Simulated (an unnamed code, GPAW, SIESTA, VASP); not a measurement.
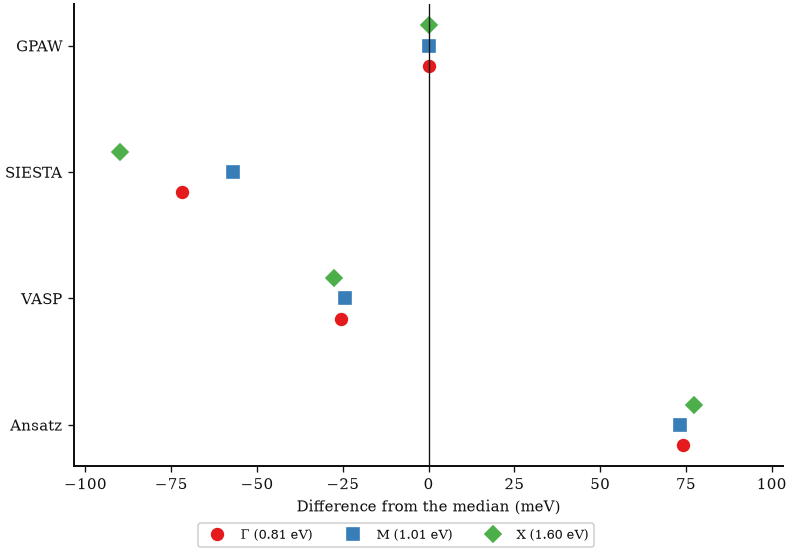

Lowest conduction level at each named k point, counted from the valence-band top at M, for CsCl-type BaTe, space group Pm-3m, 2 atoms in the cell; cubic a = 4.262 Å. Four programs ran PBE (no spin polarisation, no spin-orbit coupling) on the same cell and 6×6×6 k mesh. The plot shows each result less the median of the plane-wave runs, which the legend gives.

What spread should one expect between these programs?

Answer. The plane-wave programs (unnamed code, VASP and GPAW) agree within 105 meV at these points; their potentials differ as well, also in the shells treated as valence. SIESTA departs by up to −90 meV (at X).

| program | kind | valence electrons | Γ (eV) | M (eV) | X (eV) |
| --- | --- | --- | --- | --- | --- |
| unnamed code | plane waves | 26 | 0.883 | 1.080 | 1.682 |
| VASP | plane waves | 16 | 0.783 | 0.982 | 1.577 |
| SIESTA | local basis | 26 | 0.737 | 0.950 | 1.515 |
| GPAW | plane waves | 16 | 0.809 | 1.007 | 1.605 |

Settings. Unnamed-code PAW, 420 eV cutoff, Fermi-Dirac smearing of 0.05 eV (unnamed code). VASP PAW PBE potentials, release 64 (Ba_sv, Te), 520 eV cutoff, Fermi-Dirac smearing of 0.05 eV (VASP 6.6.1). PseudoDojo 0.4 standard (PBE files), Fermi-Dirac smearing of 0.05 eV (SIESTA). GPAW PAW data sets (gpaw-data 1.2.1), 600 eV cutoff, Fermi-Dirac smearing of 0.05 eV (GPAW 26.7.0).

Spin-orbit coupling is left out, which matters for Ba and Te. LDA, GGA and most meta-GGA functionals understate gaps. The usual form of BaTe is rocksalt. SIESTA: the basis of atomic orbitals isn't converged, which shifts gaps and empty levels.

Cost of the runs:

- unnamed code: 0.84 s of wall time on 2 threads of an Arm Neoverse V2, started by `dft run input.yaml --threads 2 --pin off --max-ram 5120MiB --backend cpu --events-out ev --progress --plain --runs-dir out`.
- VASP: on 1 core of an Intel Xeon Platinum 8488C (Sapphire Rapids), started by `mpirun -np 1 vasp_std > vasp.out`.
- GPAW: on 1 thread of an Arm Neoverse V1, started by `OMP_NUM_THREADS=1 python run.py`.
- SIESTA: on 1 thread of an Arm Neoverse V1, started by `siesta BaTe.fdf > BaTe.out 2>&1`.

Each time is that of a single run on a host shared with other jobs, which can slow it. A run may also have computed things that aren't shown. The unnamed code was a development build.
